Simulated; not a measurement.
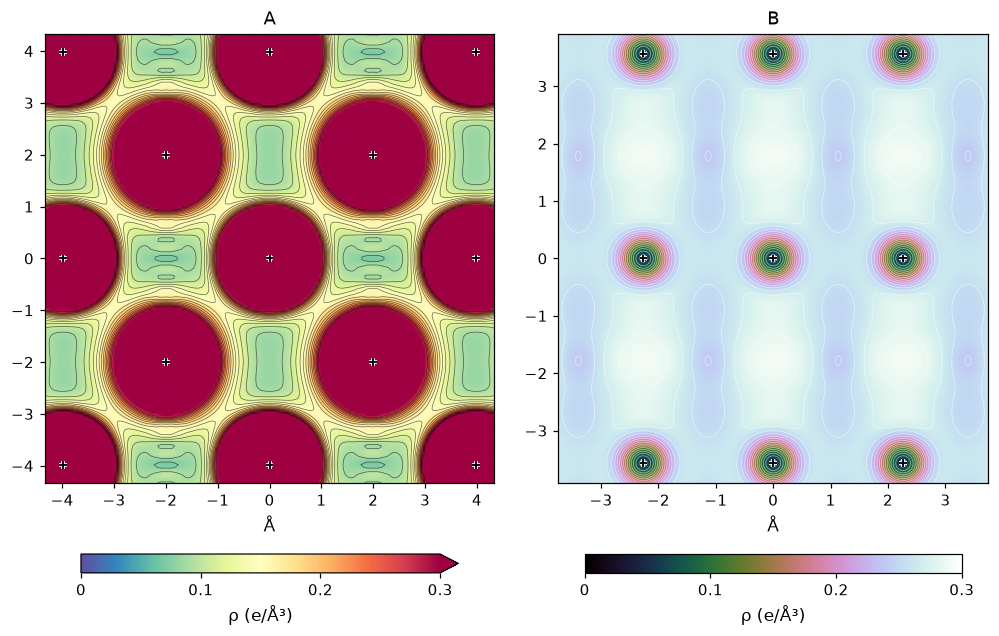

The valence pseudo-density of 2 systems, each on a plane through atoms (crosses mark nuclei in the plane).

The calculation used an electronic-structure code, DFT PBE, scalar-relativistic, plane waves, PAW.

System 1: CaZn, the (001) plane of the conventional cell. Space group I4/mmm; a cell that goes back to a database of computed crystals (as listed there, or changed since), not necessarily the ambient phase; computed pressure about 5 GPa in this cell.

```xyz
4
Lattice="2.8194 -2.8194 0.0000 2.8194 2.8194 0.0000 0.0000 0.0000 6.7643" Properties=species:S:1:pos:R:3 pbc="T T T"
Ca    0.0000    0.0000    0.0000
Ca    2.8194    0.0000    3.3822
Zn    2.8194    0.0000    0.0000
Zn    0.0000    0.0000    3.3822
```

System 2: Be, the (010) plane of the conventional cell. Space group P6₃/mmc.

```
CELL_PARAMETERS angstrom
2.26272 0.00000 0.00000
-1.13136 1.95957 0.00000
0.00000 0.00000 3.56681
ATOMIC_POSITIONS crystal
Be 0.33333 0.66667 0.25000
Be 0.66667 0.33333 0.75000
```

> Which map belongs to which system?

Panel A is system 1, CaZn: the plane holds Ca and Zn. Ca–Zn (2.82 Å): the density is about 0.16 e/Å³ at the midpoint. Panel B is system 2, Be: the plane holds Be. Be–Be (2.26 Å): ρ at the midpoint is about 0.26 e/Å³.

Wall-clock times with 2 atoms in the input: PBE cell relaxation, 4.3 s on 4 threads; PBE single point, 18 s on one thread. They ran on Arm Neoverse V2. Launch command of the longer: `dft run input.yaml --threads 1 --pin off --max-ram 2048MiB --backend cpu --events-out ev --progress --plain --runs-dir out`. Each time covers all that its run computed. The hosts were shared, so the times are rough. The program was a development build.
